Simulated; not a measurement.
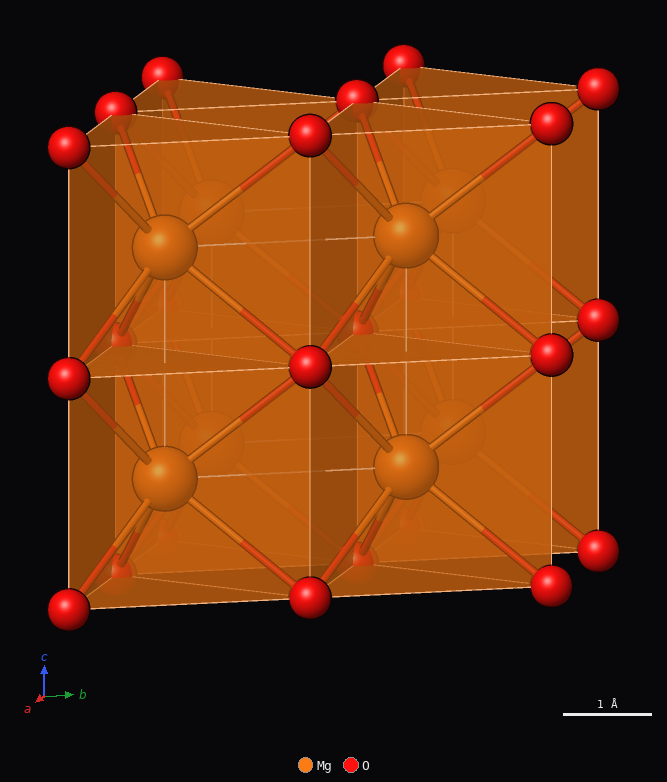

The input geometry (polyhedral view of the cell of the calculation, seen slightly off an axis; polyhedra are completed across the faces of the cell).

Run report: MgO, geometry relaxation

- system: MgO (P-6m2, 2 atoms in the cell)
- method: DFT PBE, scalar-relativistic, plane waves, PAW, no spin polarisation

The structure derives from a Materials Project entry.

## The program's output
```
Engine: dft, x86_64-unknown-linux-gnu
Pseudopotentials: kind: paw
Pseudopotential: Mg, paw, valence charge 10, recommended cutoff 420 eV (normal), Mg.paw
Pseudopotential: O, paw, valence charge 6, recommended cutoff 420 eV (normal), O.paw
Functional definition: PBE
  parameter kappa = 0.804
  parameter beta = 0.06672455060314922
  exchange = pbe_x(kappa = kappa, mu = beta*pi^2/3)
  correlation = pbe_c(beta = beta)
Crystal: 2 atoms, lattice volume = 20.032 Å³
Basis set: ecut = 420 eV, 393 PW (Γ), exchange–correlation on 40×40×36 points (8 copies of the dense FFT grid, shifted against one another)
Bands: 12, of which v1, the nominal top of the filled ones, is band 8 counted from 1 (7 counted from 0)
Symmetry: 12 space group operations
Space group: P-6m2 (ITA 187), of the structure as read, at distance tolerance 2.7e-5 Å
k-points: 95 of 1152 (time reversal used)
Non-local potential: Mg, projectors of the file, l = 0: 3, l = 1: 2, l = 2: 1
Non-local potential: O, projectors of the file, l = 0: 2, l = 1: 2, l = 2: 1
PAW form: soft (Blöchl's): semilocal exchange-correlation on the pseudo side does not see the compensation charge
PAW one-centre angular grid: Mg, 110 points (default); XC on 64 Gauss nodes
PAW one-centre angular grid: O, 110 points (default); XC on 64 Gauss nodes
Initial density: superposition of atomic densities (neutral atoms: chi_scale 0, normalization atom), corrected by the library's trained network
Initial wavefunctions: pseudopotential atomic-orbital guess
Functional: x = pbe(κ = 0.804, μ = 0.2195149727645171), c = pbe(β = 0.06672455060314922)
SCF iter   1: F=—  HF=-2493.461807 eV  |F-HF|=—  |Δ(HF+E_count)|=         —  Δρ=1.78e-3  dr2=5.33e-4  ethr=1.77e-3  ⟨swp⟩=6.0  Hψ=6671  notcnv=0
preconditioner: auto → none  [insulator: Δε(μ)=2.994 eV  Ē_g=17.629 eV  σ=0.020 eV  W_gap=1.00  n_scr=8 (ndim 8)  ℏωp=23.5 eV  f_vac=0.000  D(μ)=0.00/eV (n_scr^D=0)  ε∞_Penn≈2.8]
SCF iter   2: F=—  HF=-2493.462493 eV  |F-HF|=—  |Δ(HF+E_count)|=   6.86e-4  Δρ=8.85e-4  dr2=1.35e-4  ethr=3.33e-6  ⟨swp⟩=3.2  Hψ=3289  notcnv=0
SCF iter   3: F=—  HF=-2493.462573 eV  |F-HF|=—  |Δ(HF+E_count)|=   8.01e-5  Δρ=2.53e-4  dr2=6.59e-6  ethr=8.45e-7  ⟨swp⟩=2.0  Hψ=1794  notcnv=0
SCF iter   4: F=—  HF=-2493.462561 eV  |F-HF|=—  |Δ(HF+E_count)|=   1.19e-5  Δρ=5.87e-5  dr2=2.82e-7  ethr=4.12e-8  ⟨swp⟩=2.1  Hψ=1732  notcnv=0
iter 5 did not close the SCF: its close was put off for the readings that it lacked (scf_convergence_deferred on its scf_iter line)
SCF iter   5: F=-2493.462561 eV  HF=-2493.462561 eV  |F-HF|=5.03e-9  |Δ(HF+E_count)|=   4.87e-7  Δρ=9.33e-6  dr2=9.39e-9  ethr=1.77e-9  ⟨swp⟩=2.2  Hψ=1591  notcnv=0
SCF iter   6: F=-2493.462561 eV  HF=-2493.462561 eV  |F-HF|=2.26e-10  |Δ(HF+E_count)|=   1.03e-8  Δρ=1.47e-6  dr2=3.36e-10  ethr=5.87e-11  ⟨swp⟩=5.0  Hψ=5666  notcnv=0
SCF 1 converged in 6 iterations: F = -2493.462561 eV  dr2 = 3.36e-10
  greatest PAW one-centre occupation: 1.000 electrons in one spin orbital (limit 2), on the Mg atom at site 0 (counted from 0), in its partial waves of l = 0
relax step   1: F+E_penalty+E_count = -2493.46256139 eV  Δ(F+E_penalty+E_count) = +0.000e0 eV  max|allowed force component| = 8.789e-17 eV/Å  Δτ_max = 0.0000 Å  P = -0.031 GPa  Ω = 20.032 Å³  (6 SCF iters, dr2 threshold 1.00e-7 eV, accepted)
Crystal: 2 atoms, lattice volume = 20.029 Å³
Initial density: handed on by an earlier stage of this run
Initial wavefunctions: those handed on with the density
iter 1 solved again at ethr=1.97e-10 eV; its pass at ethr=3.10e-3 eV (dr2=3.16e-8 eV) is discarded
SCF iter   1: F=—  HF=-2493.462581 eV  |F-HF|=—  |Δ(HF+E_count)|=         —  Δρ=2.57e-5  dr2=4.21e-8  ethr=1.97e-10  ⟨swp⟩=2.1  Hψ=8116  notcnv=0
preconditioner: auto → none  [insulator: Δε(μ)=3.021 eV  Ē_g=17.648 eV  σ=0.020 eV  W_gap=1.00  n_scr=8 (ndim 8)  ℏωp=23.5 eV  f_vac=0.000  D(μ)=0.00/eV (n_scr^D=0)  ε∞_Penn≈2.8]
SCF iter   2: F=—  HF=-2493.462572 eV  |F-HF|=—  |Δ(HF+E_count)|=   8.55e-6  Δρ=1.29e-5  dr2=7.84e-9  ethr=1.97e-10  ⟨swp⟩=2.0  Hψ=1900  notcnv=0
iter 3 did not close the SCF: its close was put off for the readings that it lacked (scf_convergence_deferred on its scf_iter line)
SCF iter   3: F=-2493.462572 eV  HF=-2493.462572 eV  |F-HF|=1.35e-10  |Δ(HF+E_count)|=   4.05e-9  Δρ=1.65e-6  dr2=2.49e-10  ethr=4.90e-11  ⟨swp⟩=2.1  Hψ=1475  notcnv=0
iter 4 did not close the SCF: its close was put off for the readings that it lacked (scf_convergence_deferred on its scf_iter line)
SCF iter   4: F=-2493.462572 eV  HF=-2493.462572 eV  |F-HF|=1.68e-11  |Δ(HF+E_count)|=  1.73e-10  Δρ=5.63e-7  dr2=3.38e-11  ethr=1.55e-12  ⟨swp⟩=2.4  Hψ=1920  notcnv=0
iter 5 did not close the SCF: its close was put off for the readings that it lacked (scf_convergence_deferred on its scf_iter line)
SCF iter   5: F=-2493.462572 eV  HF=-2493.462572 eV  |F-HF|=0.00e0  |Δ(HF+E_count)|=  2.27e-11  Δρ=6.15e-8  dr2=3.10e-13  ethr=1.00e-12  ⟨swp⟩=1.1  Hψ=1149  notcnv=0
SCF iter   6: F=-2493.462572 eV  HF=-2493.462572 eV  |F-HF|=4.55e-13  |Δ(HF+E_count)|=    0.00e0  Δρ=7.26e-9  dr2=4.22e-15  ethr=1.00e-12  ⟨swp⟩=3.2  Hψ=4205  notcnv=0
SCF 2 converged in 6 iterations: F = -2493.462572 eV  dr2 = 4.22e-15
relax step   2: F+E_penalty+E_count = -2493.46257210 eV  Δ(F+E_penalty+E_count) = -1.071e-5 eV  max|allowed force component| = 1.532e-17 eV/Å  Δτ_max = 0.0000 Å  P = -0.015 GPa  Ω = 20.029 Å³  energy of the carried Pulay correction = +1.037e-5 eV  (6 SCF iters, accepted)
iter 1 solved again at ethr=5.54e-11 eV; its pass at ethr=3.10e-3 eV (dr2=8.86e-9 eV) is discarded
SCF iter   1: F=—  HF=-2493.462582 eV  |F-HF|=—  |Δ(HF+E_count)|=         —  Δρ=1.38e-5  dr2=1.20e-8  ethr=5.54e-11  ⟨swp⟩=2.0  Hψ=8089  notcnv=0
iter 2 did not close the SCF: its close was put off for the readings that it lacked (scf_convergence_deferred on its scf_iter line)
SCF iter   2: F=-2493.462574 eV  HF=-2493.462574 eV  |F-HF|=6.86e-10  |Δ(HF+E_count)|=   8.72e-6  Δρ=5.05e-6  dr2=1.35e-9  ethr=5.54e-11  ⟨swp⟩=2.0  Hψ=1900  notcnv=0
iter 3 did not close the SCF: its close was put off for the readings that it lacked (scf_convergence_deferred on its scf_iter line)
SCF iter   3: F=-2493.462574 eV  HF=-2493.462574 eV  |F-HF|=8.32e-11  |Δ(HF+E_count)|=  8.63e-10  Δρ=1.33e-6  dr2=7.42e-11  ethr=8.45e-12  ⟨swp⟩=2.4  Hψ=1666  notcnv=0
iter 4 did not close the SCF: its close was put off for the readings that it lacked (scf_convergence_deferred on its scf_iter line)
SCF iter   4: F=-2493.462574 eV  HF=-2493.462574 eV  |F-HF|=3.18e-12  |Δ(HF+E_count)|=  9.23e-11  Δρ=2.18e-7  dr2=2.44e-12  ethr=1.00e-12  ⟨swp⟩=2.2  Hψ=1493  notcnv=0
iter 5 did not close the SCF: its close was put off for the readings that it lacked (scf_convergence_deferred on its scf_iter line)
SCF iter   5: F=-2493.462574 eV  HF=-2493.462574 eV  |F-HF|=0.00e0  |Δ(HF+E_count)|=  2.73e-12  Δρ=3.60e-8  dr2=9.50e-14  ethr=1.00e-12  ⟨swp⟩=1.0  Hψ=1140  notcnv=0
SCF iter   6: F=-2493.462574 eV  HF=-2493.462574 eV  |F-HF|=4.55e-13  |Δ(HF+E_count)|=  4.55e-13  Δρ=3.39e-9  dr2=8.23e-16  ethr=1.00e-12  ⟨swp⟩=3.0  Hψ=3936  notcnv=0
SCF 3 converged in 6 iterations: F = -2493.462574 eV  dr2 = 8.23e-16
relax step   3: F+E_penalty+E_count = -2493.46257363 eV  Δ(F+E_penalty+E_count) = -1.527e-6 eV  max|allowed force component| = 3.498e-17 eV/Å  Δτ_max = 0.0000 Å  P = -0.010 GPa  Ω = 20.029 Å³  energy of the carried Pulay correction = +1.152e-5 eV  (6 SCF iters, accepted)
Initial wavefunctions: pseudopotential atomic-orbital guess (no wavefunctions were taken with the density)
iter 1 solved again at ethr=9.76e-8 eV; its pass at ethr=3.10e-3 eV (dr2=1.56e-5 eV) is discarded
SCF iter   1: F=—  HF=-2493.462572 eV  |F-HF|=—  |Δ(HF+E_count)|=         —  Δρ=3.70e-6  dr2=7.16e-10  ethr=9.76e-8  ⟨swp⟩=3.0  Hψ=9855  notcnv=0
eigensolver tolerance schedule: the retry pair's looser diagonalisation over-reported the residual by 21809.03 of it (diagonalisation noise at 2.19 of the residual, at the tolerance the schedule requests for it); recorded, not acted on — ethr = c·dr2/N_el stays at c = 1.0e-1
SCF iter   2: F=—  HF=-2493.462565 eV  |F-HF|=—  |Δ(HF+E_count)|=   7.60e-6  Δρ=1.82e-6  dr2=1.73e-10  ethr=4.48e-12  ⟨swp⟩=3.5  Hψ=2553  notcnv=0
SCF iter   3: F=—  HF=-2493.462565 eV  |F-HF|=—  |Δ(HF+E_count)|=  2.62e-10  Δρ=1.22e-6  dr2=7.80e-11  ethr=1.08e-12  ⟨swp⟩=1.5  Hψ=1193  notcnv=0
iter 4 did not close the SCF: its close was put off for the readings that it lacked (scf_convergence_deferred on its scf_iter line)
SCF iter   4: F=-2493.462565 eV  HF=-2493.462565 eV  |F-HF|=3.64e-12  |Δ(HF+E_count)|=  2.38e-10  Δρ=1.66e-7  dr2=1.37e-12  ethr=1.00e-12  ⟨swp⟩=2.5  Hψ=1648  notcnv=0
iter 5 did not close the SCF: its close was put off for the readings that it lacked (scf_convergence_deferred on its scf_iter line)
SCF iter   5: F=-2493.462565 eV  HF=-2493.462565 eV  |F-HF|=0.00e0  |Δ(HF+E_count)|=  4.55e-12  Δρ=1.32e-8  dr2=1.14e-14  ethr=1.00e-12  ⟨swp⟩=1.0  Hψ=1140  notcnv=0
iter 6 did not close the SCF: its close was put off for the readings that it lacked (scf_convergence_deferred on its scf_iter line)
SCF iter   6: F=-2493.462565 eV  HF=-2493.462565 eV  |F-HF|=4.55e-13  |Δ(HF+E_count)|=    0.00e0  Δρ=4.38e-9  dr2=8.86e-16  ethr=1.00e-12  ⟨swp⟩=1.0  Hψ=1140  notcnv=0
iter 7 did not close the SCF: its close was put off for the readings that it lacked (scf_convergence_deferred on its scf_iter line)
SCF iter   7: F=-2493.462565 eV  HF=-2493.462565 eV  |F-HF|=0.00e0  |Δ(HF+E_count)|=    0.00e0  Δρ=6.45e-10  dr2=1.73e-17  ethr=1.00e-12  ⟨swp⟩=1.0  Hψ=1140  notcnv=0
SCF iter   8: F=-2493.462565 eV  HF=-2493.462565 eV  |F-HF|=4.55e-13  |Δ(HF+E_count)|=    0.00e0  Δρ=1.96e-11  dr2=2.66e-20  ethr=1.00e-12  ⟨swp⟩=1.9  Hψ=2752  notcnv=0
SCF 4 converged in 8 iterations: F = -2493.462565 eV  dr2 = 2.66e-20
relax step   4: F+E_penalty+E_count = -2493.46256476 eV  Δ(F+E_penalty+E_count) = +8.870e-6 eV  max|allowed force component| = 4.424e-17 eV/Å  Δτ_max = 0.0000 Å  P = -0.011 GPa  Ω = 20.029 Å³  stress off target by 1.66e-2 GPa  SCF on the basis re-selected at this cell (its energy is not comparable with the rows above)  (8 SCF iters)
```

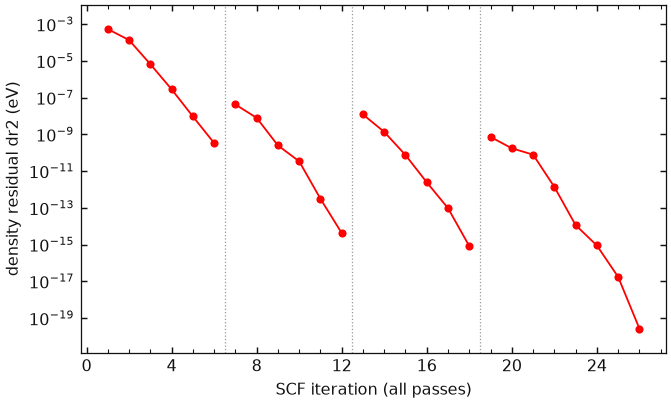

Convergence of the self-consistent field: density residual dr2 against the SCF iteration. The dotted lines part the SCF passes of the relaxation: geometry steps, rejected trials and re-solves on a re-selected basis. The passes take 6, 6, 6 and 8 iterations.

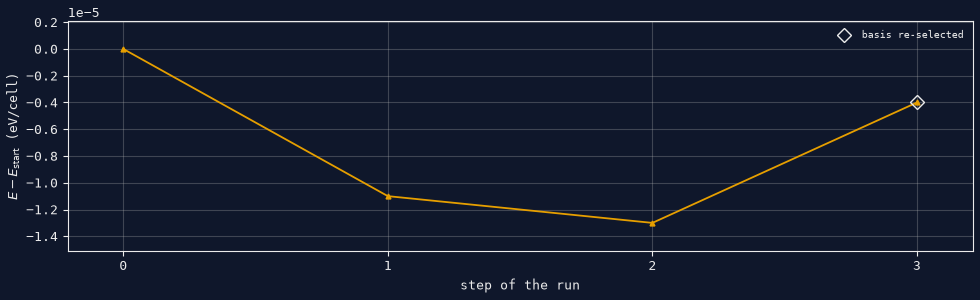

Progress of the relaxation, step by step (the first geometry is step 0 here and step 1 in the log). No atom moves by more than 0.005 Å. The cell stays as it was. The space group stays P-6m2 (No. 187). Over 2 geometry steps the energy falls by next to nothing (0.0 meV per cell of the calculation). All forces vanish by symmetry, so only the cell relaxes. Pressure: −0.03 GPa at the start and −0.01 GPa at the end. A last SCF at the same geometry on a re-selected plane-wave basis shifts the energy by +0.0 meV per cell of the calculation.

```
basis re-selected at this cell: Δ(F+E_penalty+E_count) = +8.870e-6 eV, ΔP = -0.001 GPa vs the last step (what re-selecting the basis moved, of the pressure what is left beyond the Pulay correction that the steps carried, after the strain that the cell walked since its last selection, with what the two solves' SCF thresholds leave and, on support functions, any second-order correction that the steps lacked; it is no measure of the basis error at this ecutwfc). This SCF's stress stands 1.66e-2 GPa from its target on what of the cell is left free (relax.cell.stress_tol is 5.00e-2 GPa) and its largest allowed force component is 4.42e-17 eV/Å (relax.f_tol is 5.00e-3 eV/Å): within both
SCF converged after 8 iterations
Free energy (F): -2493.462565 eV
Harris-Foulkes:  -2493.462565 eV  (|F-HF|=4.55e-13)
Internal energy: -2493.462565 eV  (E = F + TS)
E sigma→0 (E₀):  -2493.462565 eV
Fermi energy:    9.431971 eV
--- Per-component energies (eV) ---
  E_band       = -306.282248
  E_kinetic    = 254.360126
  E_local      = -1659.476825  (includes V_loc(G=0)·N_el)
  E_nonlocal   = 142.834788
  E_hartree    = 576.594977
  E_xc         = -104.795589
  E_vxc        = -134.260564  (∫ρ·V_xc dr)
  E_paw        = -450.130272  (= ΣΔE_a)
  E_vpaw       = -62.932164  (= ΣTr[D̂ρ^β])
  E_aug_tail   = 0.002437  (compensation charges beyond the density's cutoff)
  E_ewald      = -1252.852207
  E_smearing   = -0.000000  (= −TS)
  E_closure    = -0.000000  (closes the sum)
  Σ components = -2493.462565   (vs F -2493.462565, Δ=0.00e0)
--- Forces (eV/Å), atoms counted from 1 ---
  atom   1  Mg    -0.00000000    -0.00000000     0.00000000
  atom   2  O      0.00000000     0.00000000    -0.00000000
  max |Σ_I F_I| component: 7.81e-17 eV/Å
--- Stress (GPa, compression-positive) ---
       -0.008601      -0.000000       0.000000
       -0.000000      -0.008601       0.000000
       -0.000000       0.000000      -0.016644
  P = ⅓ Tr σ = -0.0113 GPa (-0.113 kbar)
--- Band table (eV; the first three rows and the last of 95) ---
  k-point 0: bands = ["-65.4319", "-32.1687", "-32.1687", "-32.1092", "-9.5030", "7.3220", "7.3220", "7.5226", "10.9423", "19.8048", "23.5131", "23.5131"]
  k-point 1: bands = ["-65.4303", "-32.1671", "-32.1671", "-32.1265", "-9.3625", "6.4304", "7.3917", "7.3917", "11.7932", "19.9171", "23.7129", "23.7129"]
  k-point 2: bands = ["-65.4265", "-32.1679", "-32.1633", "-32.1633", "-8.9978", "4.5989", "7.5656", "7.5656", "13.2370", "19.5828", "24.2877", "24.2877"]
  k-point 94: bands = ["-65.4139", "-32.2069", "-32.2035", "-32.1995", "-7.6217", "4.4301", "5.4449", "5.4652", "14.3049", "18.4411", "21.3731", "22.6674"]
--- Relaxed structure (3 steps of the walk, 3 accepted, 1 SCFs on fresh bases) ---
  F+E_penalty+E_count = -2493.46256476 eV   max|allowed force component| = 4.424e-17 eV/Å   (the final SCF, on the basis selected at the relaxed cell)
  cell:  # Å, volume = 20.0287 Å³
    - [2.9377244759056866, 0.0, 3.3073012617034565e-21]
    - [-1.4688622379528433, 2.5441440254536505, -1.653650630852029e-21]
    - [3.0164894452232076e-21, -3.1671190875485565e-34, 2.6797873418257594]
  atoms:
    - { symbol: Mg, position: [-1.850371700815422e-17, 1.8503717008154225e-17, 1.3288766644117888e-35] }
    - { symbol: O, position: [0.3333333333333333, 0.6666666666666666, 0.49999999999999994] }
```

## Trajectory as extended XYZ (Å, eV, eV/Å), 4 frames, from step=1 to step=4
```
2
Lattice="2.9380 0.0000 0.0000 -1.4690 2.5444 0.0000 0.0000 0.0000 2.6797" Properties=species:S:1:pos:R:3:forces:R:3 step=1 energy=-2493.46256 pressure_GPa=-0.03
Mg    0.0000    0.0000    0.0000    0.0000   0.0000   0.0000
O     0.0000    1.6963    1.3398    0.0000   0.0000   0.0000
2
Lattice="2.9376 0.0000 0.0000 -1.4688 2.5441 0.0000 0.0000 0.0000 2.6800" Properties=species:S:1:pos:R:3:forces:R:3 step=2 energy=-2493.46257 pressure_GPa=-0.01
Mg    0.0000    0.0000    0.0000    0.0000   0.0000   0.0000
O     0.0000    1.6960    1.3400    0.0000   0.0000   0.0000
2
Lattice="2.9377 0.0000 0.0000 -1.4689 2.5441 0.0000 0.0000 0.0000 2.6798" Properties=species:S:1:pos:R:3:forces:R:3 step=3 energy=-2493.46257 pressure_GPa=-0.01
Mg    0.0000    0.0000    0.0000    0.0000   0.0000   0.0000
O     0.0000    1.6961    1.3399    0.0000   0.0000   0.0000
2
Lattice="2.9377 0.0000 0.0000 -1.4689 2.5441 0.0000 0.0000 0.0000 2.6798" Properties=species:S:1:pos:R:3:forces:R:3 step=4 energy=-2493.46256 pressure_GPa=-0.01
Mg    0.0000    0.0000    0.0000    0.0000   0.0000   0.0000
O     0.0000    1.6961    1.3399    0.0000   0.0000   0.0000
```

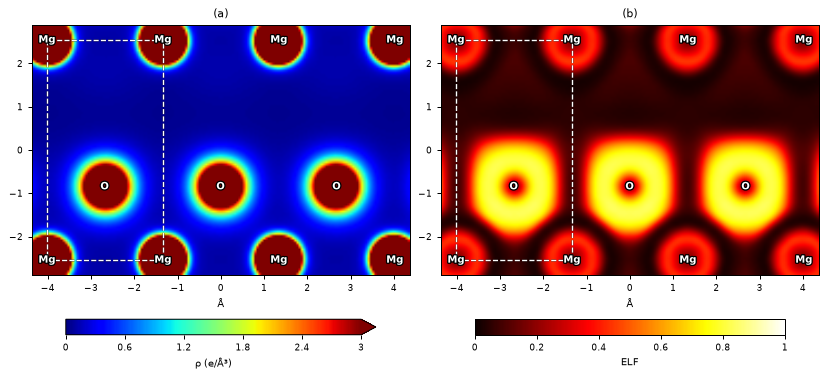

(a) valence electron density; (b) electron localisation function on the (110) plane of the conventional cell. The plane passes through Mg and O nuclei. Mg–O (2.16 Å): ρ at the midpoint is about 0.31 e/Å³; the ELF is about 0.35 at the midpoint (ionic bonding with no shared pair). Away from the nuclei the density in this plane falls to 0.04 e/Å³ at its lowest. The plotted fields are those of the smooth pseudo-waves, so they aren't physical inside the PAW spheres.

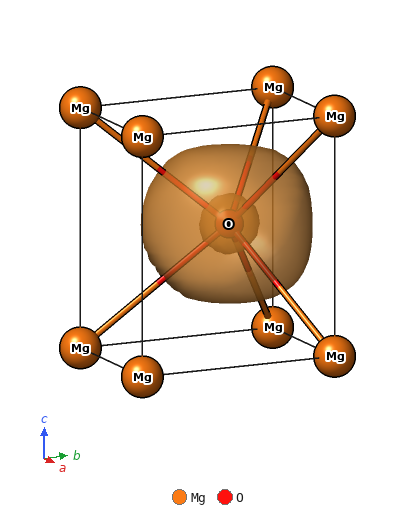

Isosurface of the electron localisation function at 0.65 (orange), seen slightly off an axis. Core shells and regions of very low density are left out. Sticks mark near contacts. The outline is the cell set on symmetry axes. Values along some short contacts: Mg–O (2.16 Å): the ELF is about 0.35 at the midpoint (two separate closed shells).

This output came from the following input.

## The input
```yaml
crystal:
  lattice:
    - [2.9380209034, 0.0, 0.0]
    - [-1.4690104517, 2.5444007392, 0.0]
    - [0.0, 0.0, 2.67968]
  atoms:
    - { symbol: Mg, position: [0.0, 0.0, 0.0] }
    - { symbol: O, position: [0.33333333, 0.66666667, 0.5] }
basis:
  ecutwfc: 420
kpoints:
  mp_grid: { grid: [12, 12, 8] }
hamiltonian:
  xc: pbe
scf:
  occupations: { method: gaussian, width: 0.02 }
output:
  forces: true
  stress: true
  eigenvalues: true
  write_density: true
  write_potential: true
  elf: true
  volumetric_format: npy
relax:
  adjacent_minimum: "off"
  f_tol: 0.005
  max_steps: 80
  cell: { stress_tol: 0.05 }
```

Run as:
```bash
dft run input.yaml --threads 1 --pin off --max-ram 2560MiB --backend cpu --events-out ev --progress --plain --runs-dir out
```

## Summary

| quantity | value |
| --- | --- |
| outcome | converged |
| space group (tolerance 0.01 Å) | P-6m2 (187) |
| electrons treated | 16 |
| free energy | −2493.4626 eV |
| Fermi energy | 9.432 eV |
| gap on the k-point mesh | 3.02 eV |
| pressure | −0.01 GPa |
| final volume | 20.03 Å³ |
| largest force (length of the vector) at the end | under 0.001 eV/Å |
| final cell | a = 2.938 Å, b = 2.938 Å, c = 2.680 Å, α = 90.00°, β = 90.00°, γ = 120.00° |
| hardware | 1 thread of Intel Xeon (Sapphire Rapids), 32 GiB of memory available, shared host |
| wall time | 7.5 s |
| peak memory | 0.38 GiB |
